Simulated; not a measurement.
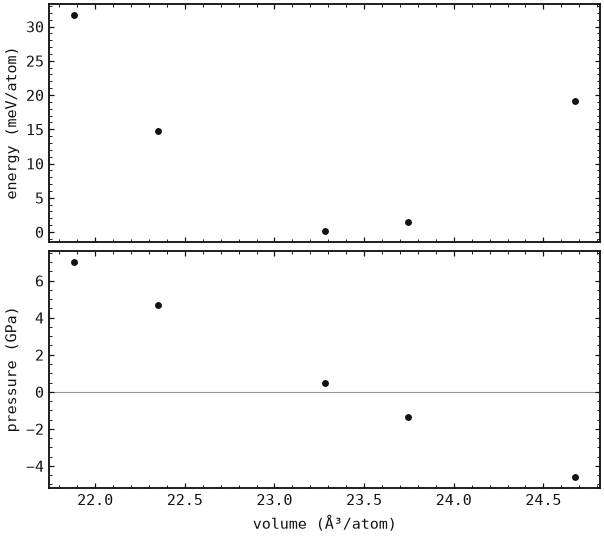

The figure shows the energy and pressure against volume for Zr, space group P6_3/mmc (No. 194).

Structure:
```
CELL_PARAMETERS angstrom
3.23200 0.00000 0.00000
-1.61600 2.79899 0.00000
0.00000 0.00000 5.14700
ATOMIC_POSITIONS crystal
Zr 0.66667 0.33333 0.75000
Zr 0.33333 0.66667 0.25000
```

Computed with an electronic-structure code: plane-wave DFT, no spin polarisation; energies at scaled volumes of the given cell, shape and fractions fixed, counted from the fit's minimum, third-order Birch-Murnaghan fit. Level: PBE.

| setting | value |
| --- | --- |
| k mesh | 9×9×5 |
| occupations | Fermi–Dirac |
| smearing width | 0.05 eV |
| potentials | JTH PAW |
| wave cutoff | 990 eV |
| density cutoff | 3960 eV |

The points at volume 22.82 Å³/atom and 24.21 Å³/atom are left out of the plot. What values does the calculation give there?

```json
{"volume (Å³/atom)": "22.82", "energy (meV/atom)": "4.42", "pressure (GPa)": "2.48"}
{"volume (Å³/atom)": "24.21", "energy (meV/atom)": "7.98", "pressure (GPa)": "-3.06"}
```

Limits of the calculation: the atomic fractions, and in a volume scan the shape, are frozen while scaling, which makes layered, chain and framework solids too stiff.

The PBE equation of state behind this (2 atoms in its input) took 15 s of wall time on 2 threads of Arm Neoverse V2. The host was shared with other jobs. The program was a development build.
